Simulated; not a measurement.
Structure data:

```
Ta O
1.0
     5.77182    0.00000    0.00000
     0.00000    5.77182    0.00000
     0.00000    0.00000    9.55142
Ta O
4 10
Direct
  0.00000 0.00000 0.19725
  0.50000 0.50000 0.30275
  0.50000 0.50000 0.69725
  0.00000 0.00000 0.80275
  0.00000 0.00000 0.00000
  0.75000 0.25000 0.25000
  0.25000 0.75000 0.25000
  0.75000 0.75000 0.25000
  0.25000 0.25000 0.25000
  0.50000 0.50000 0.50000
  0.25000 0.75000 0.75000
  0.75000 0.25000 0.75000
  0.25000 0.25000 0.75000
  0.75000 0.75000 0.75000
```

Question: Work out the structure from the coordinates.

Answer: The material is Ta$_{2}$O$_{5}$. The structure has I4/mmm (No. 139) symmetry and a body-centred tetragonal lattice. Content of the cell: 4 Ta, 10 O (Z = 2). The coordination shell of Ta holds five O at 1.88 to 2.10 Å. The neighbours of O are two Ta in a linear arrangement at 1.88 to 2.10 Å. The bonds build a three-dimensional framework.

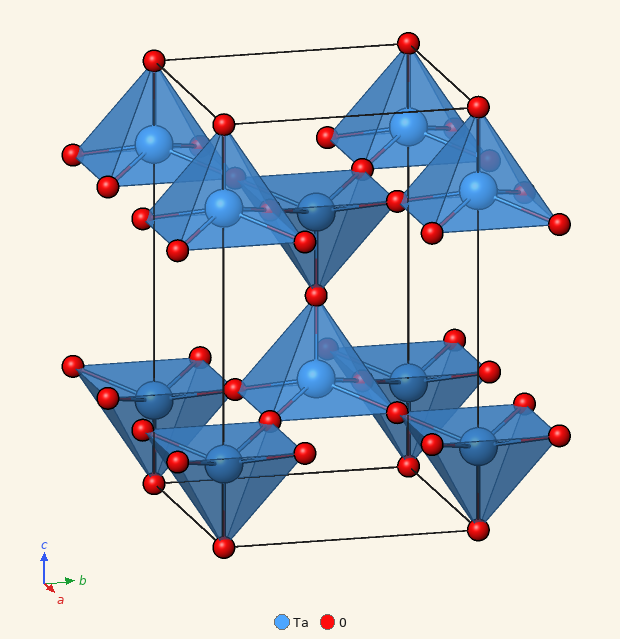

Shown here is a polyhedral view of the crystal, taken slightly off an axis. Atoms at the boundary of the conventional unit cell (the box) are drawn once for each face, edge or corner they touch. Some atoms of the next cells are drawn as well.

The structure was taken from a structure listed in the Materials Project. The cell was then strained or its atoms displaced on purpose. It was run through an electronic-structure code as a DFT input.

At this level of theory the run's own cell isn't at rest (stretched, at -22 GPa and force components up to 3.0 eV/Å), so its distances can differ from those at equilibrium, the more so the softer the solid.

Cost: the r2SCAN single point behind this (7 atoms in its input) took 8.5 s of wall time on 2 threads of Intel Xeon 6975P-C (Granite Rapids), with a peak memory of 1.1 GiB. Launch command: `dft run input.yaml --threads 2 --pin off --max-ram 5120MiB --backend cpu --events-out ev --progress --plain --runs-dir out`. The host was shared, so the time is rough. The program was a development build.
